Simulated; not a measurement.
A point defect in Ta2O5. A set of calculations on one system.

Supercell: a = 7.85 Å, b = 9.47 Å, c = 10.90 Å, α = 82.40°, β = 80.37°, γ = 77.36°.

Method: DFT PBE, scalar-relativistic, plane waves, PAW.

Core electrons are frozen (PAW), so the maps are meaningful between the atoms, not at the nuclei.

### 1. The defect

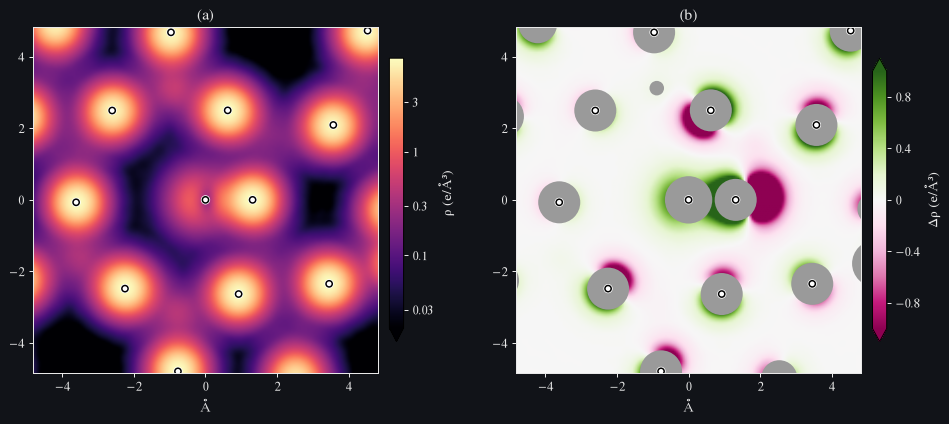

A point defect in Ta2O5, in a 56-site supercell (relaxed): (a) valence pseudo-density and (b) its difference from the perfect crystal, on a plane through the defect site (centre) and two of its neighbours; periodic copies of the defect may show near the edges. Circles mark nuclei; grey discs cover the cores in (b).

Host space group P2/m; k mesh 2×1×1, Gaussian smearing of 0.05 eV; spin-polarised. The host cell comes from a database of computed structures, not from a measurement. Periodic copies of the defect are only 7.9 Å apart, so its states may overlap. The defect started at one place with small seeded moments; other sites and spin states weren't tried.

Which defect is it: an oxygen vacancy, interstitial B or interstitial Li?

Interstitial B: the cell holds an extra atom off the host sites. Counted by group (filled d shells left out), the cell holds 3 valence electrons more than the perfect one, and no moment. The electron count is odd, yet no moment remains: both spins share partly filled bands (by smearing, or filled at some k-points only), which isn't shown to be the ground state.

### 2. States near the Fermi level

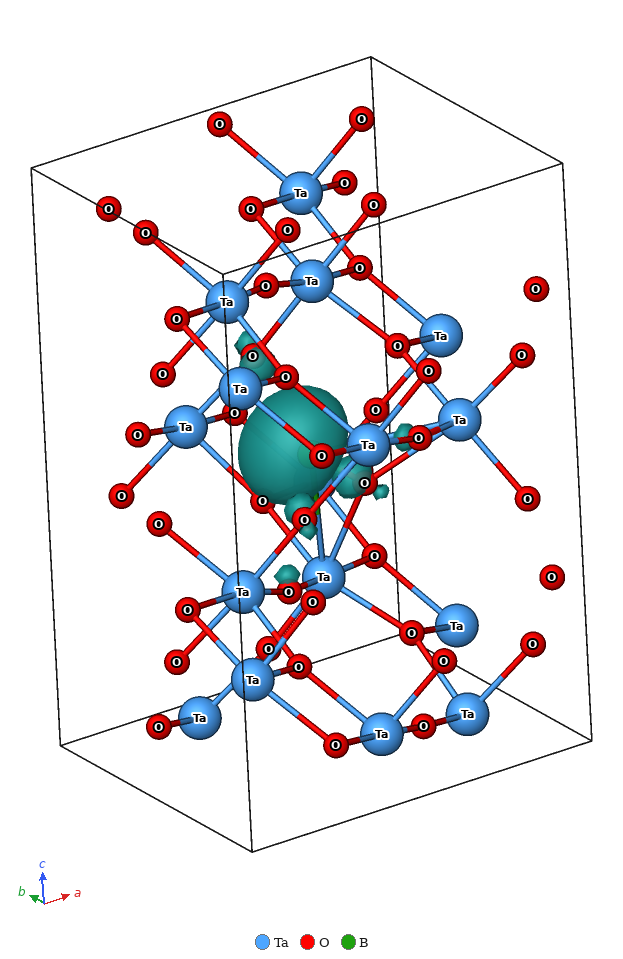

Interstitial B in Ta2O5 (56-site supercell, relaxed). Density of the Kohn–Sham states between −1.32 and −1.18 eV from the Fermi level, scaled to one electron: teal surface at 0.04 1/Å³, in the supercell (defect at the centre) seen slightly off an axis.

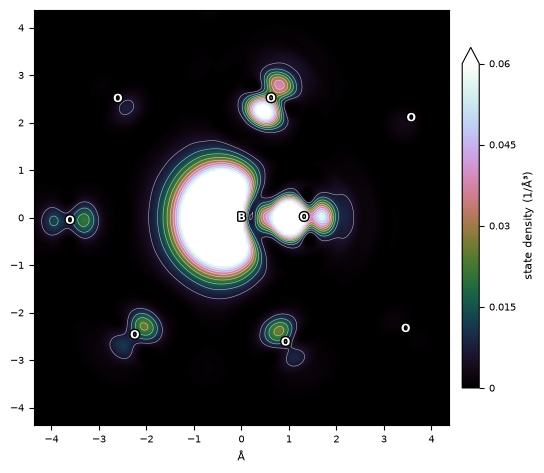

Second picture: a map on a plane through the defect site (centre) and two of its neighbours; periodic copies of the defect may show near the edges.

Describe this state.

The summed density of these states is localised: about 95 % of it stands above the even share that like atoms far from the site hold, and about 70 % lies on the two atoms within 1.6 Å of the site, out of 57. The largest shares are on the B atom at the site (65 %), one O atom 1.3 Å from the site (under 10 %) and one O atom 2.8 Å from the site (under 10 %).
- Shares are sums over atomic cells sized by the Bader volumes.
- Projected on a minimal set of atomic orbitals, a measure other than the cells, its character is B 2s (50 %), B 2p (25 %) and O 2p (15 %).
- The window holds 2 spin-orbitals, filled.
- The perfect supercell's gap on this k mesh is 2.3 eV (semilocal functionals narrow gaps, and a coarse mesh can miss the band edges).

### 3. Changing the charge

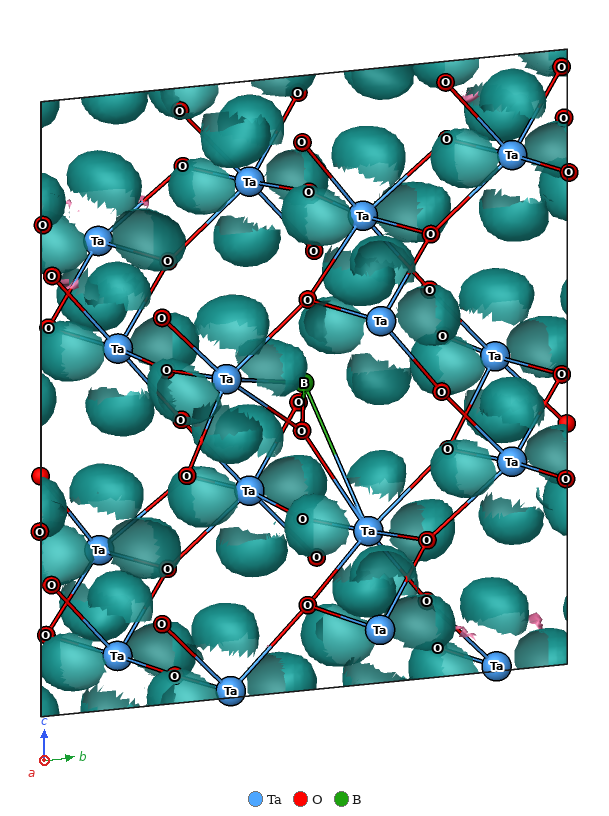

Interstitial B in Ta2O5 (56-site supercell, charge +1 at the neutral defect's positions). Change of density from the neutral defect, for each electron removed, positive where density is lost: teal surfaces at +0.003 and pink ones at −0.003 1/Å³, in the supercell (defect at the centre) seen along the a axis (the regions close to the nuclei are left out). Cores are masked to 1.0 Å (Ta), 0.6 Å (O) and 0.7 Å (B).

Host space group P2/m; k mesh 2×1×1, Gaussian smearing of 0.05 eV; spin-polarised; the charge is compensated by a uniform background, with no correction for the cell's size. The B atom has relaxed 0.5 Å away from where it was put; distances are from its end position. The host cell comes from a database of computed structures, not from a measurement. Periodic copies of the defect are only 7.9 Å apart, so its states may overlap. The defect started at one place with small seeded moments; other sites and spin states weren't tried.

Where does the charge come from or go?

The map is the change of the whole density, so it holds the host's screening as well as the carrier: under 10 % of it stands above the even share that like atoms far from the site hold, and under 10 % lies on the two atoms within 1.6 Å of the site, out of 57. Shares are sums over atomic cells sized by the Bader volumes. Neither charge state keeps a moment in this calculation; in the one with an odd electron count both spins share partly filled bands, which isn't shown to be the ground state. The neutral cell has no gap at its Fermi level: its highest electrons sit in a partly filled band, so moments needn't be whole; PBE's narrow gaps, its spreading of carriers and the small cell can add to this.

Run times: 93 s (neutral defect), 4.9 s (perfect supercell), 94 s (state densities) and 93 s (charged defect), on 8 threads of Arm Neoverse V2, with other jobs on the host.
